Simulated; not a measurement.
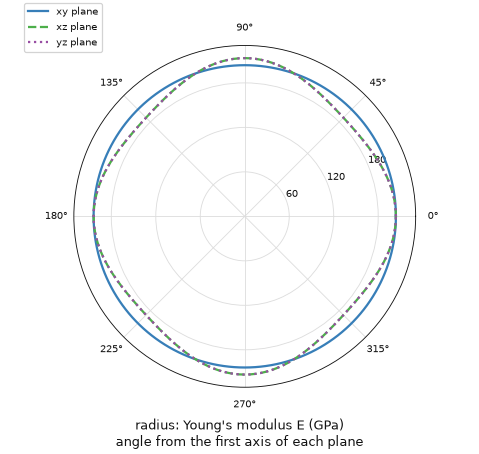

The picture above shows the Young's modulus as a function of direction in the xy, xz and yz planes.

Method: elastic stress-strain coefficients at zero temperature from small strains of the given cell, Voigt order xx yy zz yz xz xy, Cartesian axes of the cell vectors; plane waves with PAW datasets, Γ-centred k mesh. Level: LDA, no spin polarisation.

### For which of these solids was it computed?
A. Ti₃Si, P6_3/mmc (No. 194), 14.7 Å³/atom, ions clamped
B. Ta₂N, P-31m (No. 162), 12.9 Å³/atom, ions clamped
C. BiBrO, P4/nmm (No. 129), 19.8 Å³/atom, ions relaxed

A, Ti₃Si: E along x, y, z: 204, 204, 213 GPa. The others give: Ta₂N, E along x, y, z: 404, 404, 370 GPa; BiBrO, E along x, y, z: 88.4, 88.4, 23.5 GPa.

For Ta₂N, limits of the calculation: metal sensitive to the k mesh; no spin polarisation, a magnetic state may lie lower.

For Ti₃Si, limits of the calculation: metal sensitive to the k mesh.

Run times: 3 timed runs behind this (LDA elastic-constant; inputs of 6 to 9 atoms) took 1.7 to 8.8 min of wall time each, on 2 threads of Arm Neoverse V1 or Intel Xeon Platinum 8488C (Sapphire Rapids). The hosts were shared, so the times are rough. The program was a development build.
